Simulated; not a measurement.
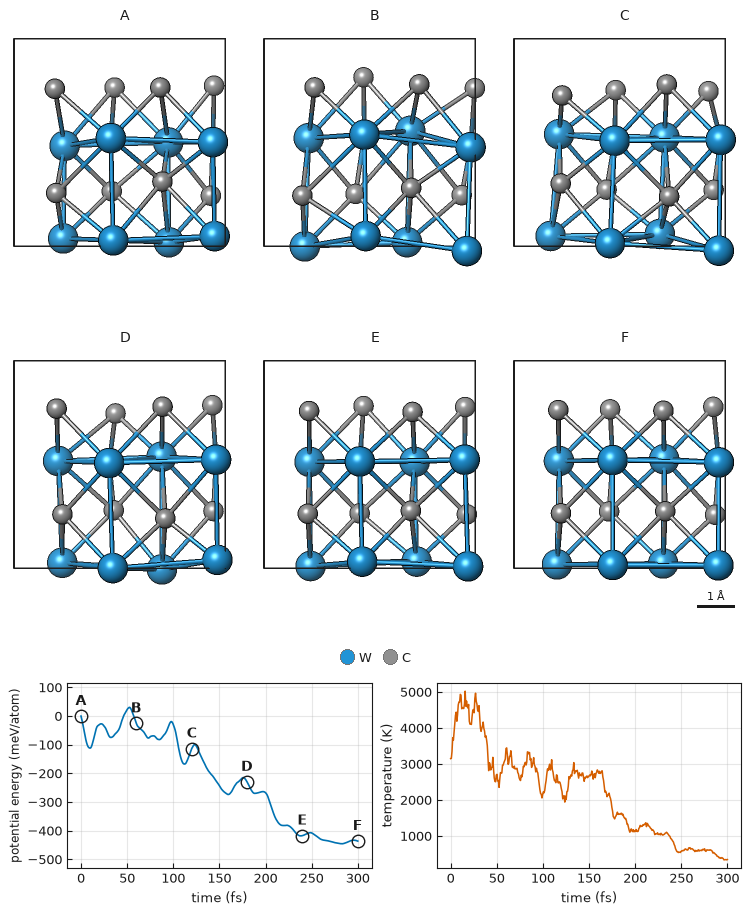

Molecular dynamics of a 16-atom cell of WC, 300 fs long. It starts from the last geometry of an earlier run, with fresh velocities. Frames (A at 0 fs, B at 60 fs, C at 120 fs, D at 180 fs, E at 240 fs, F at 300 fs) and the history of the run. A ball-and-stick model of the simulation cell, seen along the b axis. Bonds to atoms that aren't drawn are left out.

Theory: DFT LDA, scalar-relativistic, plane waves, PAW. Settings: plane-wave cutoff 420 eV; k-point mesh 2 × 2 × 2; Fermi-Dirac smearing 0.36 eV; low-accuracy preset; volume 1.05 times that of the reference cell; Langevin thermostat (NVT); set temperature 3360 K, then to 300 K over 300 steps, then to 300 K over 100 steps; time step 0.75 fs; friction 0.02 per fs.

Question: What do the frames and curves show?

Answer: In the second half of the run the atoms are, in the root-mean-square, this far from where they began (common drift taken out): C 0.24 Å, W 0.22 Å. That is small against the typical shortest distance between atoms in the first frame, about 2.0 Å: the atoms vibrate about their sites and the arrangement holds. Under the programmed temperature the kinetic temperature goes from 4334 K (first eighth) to 521 K (last eighth), with a peak of 5023 K. That is well off the final set point of 300 K. The potential energy in the second half lies on average 354 meV per atom below the first frame. The first frame is far from relaxed (forces up to 10.6 eV/Å), so much of the motion is the structure settling.

Limits of the set-up: the k-point mesh may be coarse for a cell with partly filled bands; the program's low-accuracy preset was used.

PAW datasets: the set soft_1.

Cost: the LDA dynamics run behind this (16 atoms in its input) needed 14 min of wall time on one thread of Intel Xeon 6975P-C (Granite Rapids). The command was `dft run input.yaml --threads 1 --pin off --max-ram 3072MiB --backend cpu --events-out ev --progress --plain --runs-dir out`. The host was shared, so the time is rough. The program was a development build.
